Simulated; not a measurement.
A series of calculations on MgAl2C2

### Vibrations

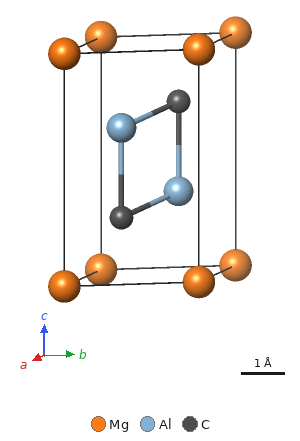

Lattice vibrations of solid MgAl2C2 relaxed at 8 GPa, space group P-3m1 (No. 164), at the zone centre. A ball-and-stick model of the cell of the calculation, seen slightly off an axis. Only the shorter bonds are drawn.

All numbers below come from DFT LDA, scalar-relativistic, plane waves, PAW.

The input:
```yaml
crystal:
  lattice:
    - [3.3028183558, 0.0, 0.0]
    - [-1.6514091779, 2.8603246002, 0.0]
    - [0.0, 0.0, 5.5684694087]
  atoms:
    - { symbol: Mg, position: [0.0, 0.0, 0.0] }
    - { symbol: Al, position: [0.3333333333, 0.6666666667, 0.3485711207] }
    - { symbol: Al, position: [0.6666666667, 0.3333333333, 0.6514288793] }
    - { symbol: C, position: [0.3333333333, 0.6666666667, 0.7345168812] }
    - { symbol: C, position: [0.6666666667, 0.3333333333, 0.2654831188] }
basis:
  ecutwfc: 420
kpoints:
  mp_grid: { grid: [12, 12, 6] }
hamiltonian:
  xc: lda
scf:
  occupations: { method: fixed }
output:
  eigenvalues: true
phonons:
  method: dfpt
  dielectric: true
  rigid_motions: translations
  eigenvectors: true
```

Launched with:
```bash
dft run input.yaml --threads 1 --pin off --max-ram 3072MiB --backend cpu --events-out ev --progress --plain --runs-dir out
```

Frequencies are those without the non-analytic (LO–TO) term.

> Give the spectrum at this point.

The calculation's cell holds 5 atoms, so there are 12 optical modes, in 8 levels. The optical modes span 2E_u + 2E_g + 2A₂u + 2A₁g. No level is unstable.

| level | symmetry | frequency (cm⁻¹) | activity |
| --- | --- | --- | --- |
| 1 | E_u | 259 | infrared-active |
| 2 | E_g | 326 | Raman-active |
| 3 | A₂u | 341 | infrared-active |
| 4 | A₁g | 419 | Raman-active |
| 5 | A₂u | 508 | infrared-active |
| 6 | A₁g | 612 | Raman-active |
| 7 | E_g | 699 | Raman-active |
| 8 | E_u | 701 | infrared-active |

The displacement patterns (one member of each degenerate set), 6 of the levels:

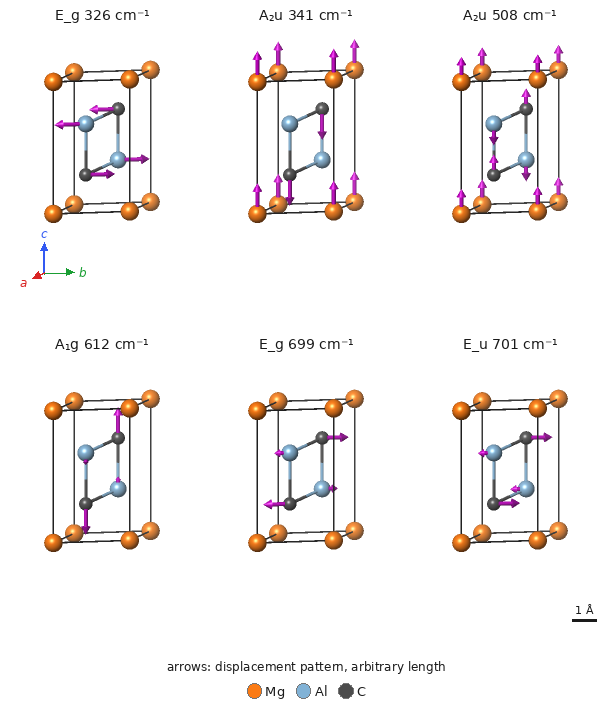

### Vibrations

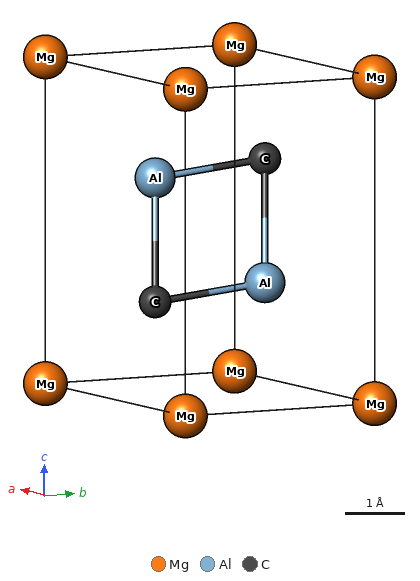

Phonons of crystalline MgAl2C2 at 1.02 times its rest volume, space group P-3m1 (No. 164), at the zone centre. A ball-and-stick model of the cell of the calculation, seen from a free direction. Only the shorter bonds are drawn.

All numbers below come from DFT LDA, scalar-relativistic, plane waves, PAW. Set-up: plane-wave cutoff 420 eV; k-point mesh 12 × 12 × 6; occupations fixed; no spin polarisation.

Frequencies are those without the non-analytic (LO–TO) term.

Question: Give the spectrum at this point.

Answer: The calculation's cell holds 5 atoms, so there are 12 optical modes, in 8 levels. The optical modes span 2E_u + 2A₂u + 2E_g + 2A₁g. No level is unstable.

```
level  symmetry  frequency (cm⁻¹)         activity
    1       E_u               212  infrared-active
    2       A₂u               276  infrared-active
    3       E_g               303     Raman-active
    4       A₁g               378     Raman-active
    5       A₂u               483  infrared-active
    6       A₁g               572     Raman-active
    7       E_g               644     Raman-active
    8       E_u               649  infrared-active
```

The displacement patterns (one member of each degenerate set), 6 of the levels:

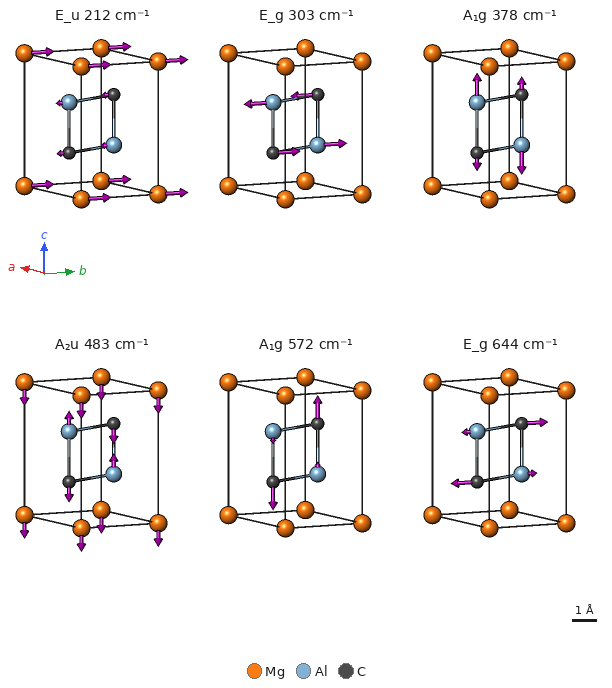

### One mode

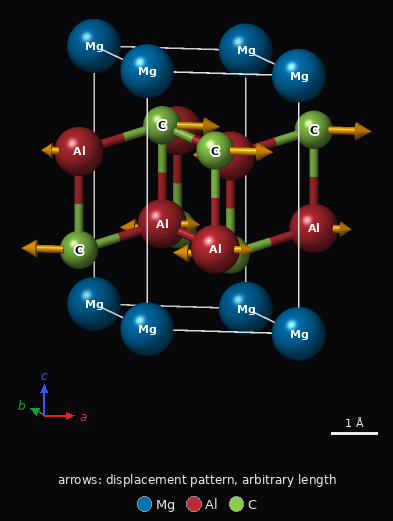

One vibrational mode of solid MgAl2C2 at the zone centre. The orange arrows give the relative displacements of the atoms. The picture is a ball-and-stick view of the cell of the calculation, seen slightly off an axis. Only the shorter bonds are drawn.

Computed with DFT LDA, scalar-relativistic, plane waves, PAW.

Input
```yaml
crystal:
  lattice:
    - [3.3470274287, 0.0, 0.0]
    - [-1.6735137144, 2.8986107804, 0.0]
    - [0.0, 0.0, 5.705121392]
  atoms:
    - { symbol: Mg, position: [0.0, 0.0, 0.0] }
    - { symbol: Al, position: [0.3333333333, 0.6666666667, 0.3495036925] }
    - { symbol: Al, position: [0.6666666667, 0.3333333333, 0.6504963075] }
    - { symbol: C, position: [0.3333333333, 0.6666666667, 0.7310792029] }
    - { symbol: C, position: [0.6666666667, 0.3333333333, 0.2689207971] }
basis:
  ecutwfc: 420
kpoints:
  mp_grid: { grid: [12, 12, 6] }
hamiltonian:
  xc: lda
scf:
  occupations: { method: fixed }
output:
  eigenvalues: true
phonons:
  method: dfpt
  dielectric: true
  rigid_motions: translations
  eigenvectors: true
```

Launched with:
```bash
dft run input.yaml --threads 1 --pin off --max-ram 3072MiB --backend cpu --events-out ev --progress --plain --runs-dir out
```

Frequencies are those without the non-analytic (LO–TO) term.

Question: What mode is this, and where does it lie in the spectrum?

Answer: This is the E_g mode (doubly degenerate; one member of the set is drawn) at 659 cm⁻¹, optical level 7 of 8, counted from below, Raman-active by symmetry. The Mg atoms stay at rest; atoms of one kind move against one another, with no net shift of any sublattice; it stretches short Al–C bonds (1.99 Å); the kinetic energy is shared as C 70 %, Al 30 %.

### Softest mode

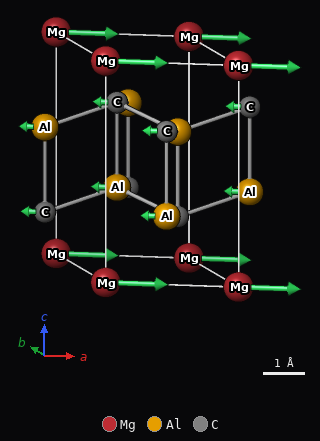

The lowest optical mode of a crystal of MgAl2C2 at 0.98 times its rest volume, space group P-3m1 (No. 164), at the zone centre. Displacements are drawn as green arrows; their common scale and sign are arbitrary. The picture is a ball-and-stick view of the cell of the calculation, seen slightly off an axis. Only the shorter bonds are drawn.

Level of theory: DFT LDA, scalar-relativistic, plane waves, PAW. Settings: plane-wave cutoff 420 eV; k-point mesh 12 × 12 × 6; occupations fixed; no spin polarisation.

Frequencies are those without the non-analytic (LO–TO) term.

### Is the structure stable against all modes at this point?

Yes: this softest mode has a real frequency, and so have all others here. That speaks for this wave vector alone: the rest of the zone isn't judged here. This is the E_u mode (doubly degenerate; one member of the set is drawn) at 238 cm⁻¹, the lowest optical level, infrared-active by symmetry. The Mg sublattice moves against the C and Al sublattices, along a; the kinetic energy is shared as Mg 76 %, Al 16 %, C 8 %. Its infrared intensity is 10 (D/Å)²/amu for the set.

Cost: 4 timed runs behind this (LDA phonon) took 4 to 4.3 min of wall time each, on one thread of Arm Neoverse V2. The hosts were shared, so the times are rough. The program was a development build.
